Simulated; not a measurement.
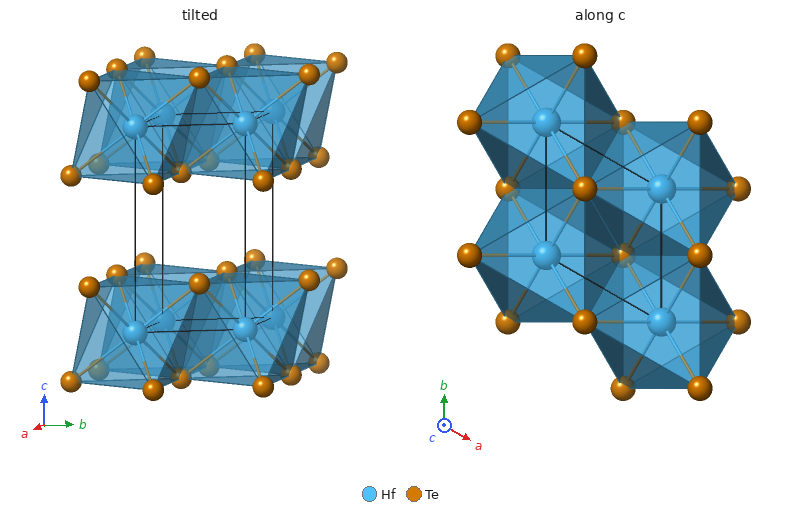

The image is a polyhedral drawing of a crystal, viewed slightly off an axis and along the c axis. Lines trace the edges of the conventional unit cell. A few atoms beyond the faces are included.

HfTe₂, cadmium iodide (CdI₂, 1T) type, space group P-3m1 (No. 164), a = 3.976 Å, b = 3.976 Å, c = 7.196 Å, α = 90.00°, β = 90.00°, γ = 120.00°. It goes back to a structure listed in the Materials Project. Earlier steps of the study, as a rule a relaxation of our own, may have changed the cell and positions, so they can lie some per cent off the listed ones. An electronic-structure calculation with the program was run on it.

This one geometry was computed with an electronic-structure code (DFT, plane waves, PAW) at three levels of theory: PBE, r2SCAN and PBE with spin-orbit coupling.

**How does the band gap change with the level of theory?**

All levels give a metal.

**Collect the results in a table.**

| level | cutoff (eV) | k-mesh of the run's cell | gap (eV) | pressure (GPa) |
| --- | --- | --- | --- | --- |
| PBE | 420 | 12×12×8 | metal | 0.0 |
| r2SCAN | 500 | 12×12×8 | metal | -0.4 |
| PBE with spin-orbit coupling | 420 | 12×12×8 | metal | -0.1 |

Gaps are taken on the k-mesh, the band path or extra points of each run.

Wall time of the runs with 3 atoms in the input: PBE single point, 45 s; r2SCAN single point, 74 s; PBE single point with spin-orbit coupling, 1.9 min. They ran on one thread of AMD EPYC 9R45 (Zen 5). This isn't a like-for-like benchmark. The hosts were shared with other jobs. The program was a development build.
